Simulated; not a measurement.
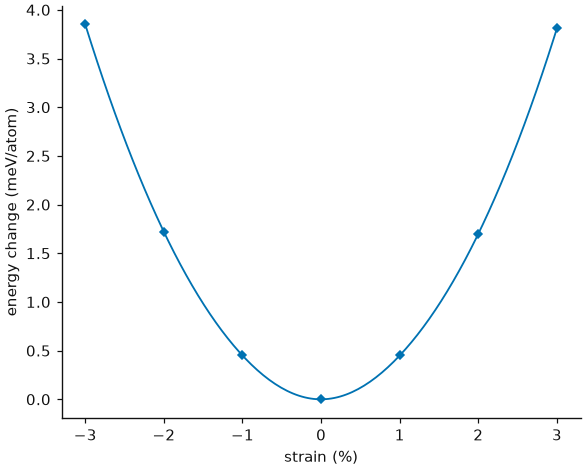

The picture above shows the energy change against strain.

Computed with an electronic-structure code: energy, stress and cell of a relaxed crystal along a series of strains, atoms and what the cell freedom names relaxed within the symmetry; stress is positive in compression; plane waves with PAW datasets, Γ-centred k mesh; energies extrapolated to zero smearing. Level: PBE, no spin polarisation.

For which of these solids was it computed?
A. Cu₂O, Pn-3m (No. 224), 13.2 Å³/atom, strain kind biaxial ab
B. HfO₂, P4_2/mnm (No. 136), 12.9 Å³/atom, strain kind shear ca
C. C, R-3m (No. 166), 11.3 Å³/atom, strain kind clamped c

Answer. A, Cu₂O: energy change from 0.00 meV/atom to 3.85 meV/atom. The others give: C, energy change from −0.04 meV/atom to 0.20 meV/atom; HfO₂, energy change from 0.00 meV/atom to 58.63 meV/atom.

For C, limits of the calculation: a crossing between the sampled k points may be missed; weakly bound, no dispersion correction.

For Cu₂O, limits of the calculation: a crossing between the sampled k points may be missed.

Timing: 15 of the runs behind this (inputs of 6 to 12 atoms) took 5 s to 1.9 min of wall time each (median 41 s), on one thread of various AMD EPYC, Arm Neoverse and Intel Xeon processors. The hosts were shared with other jobs. The program was a development build.
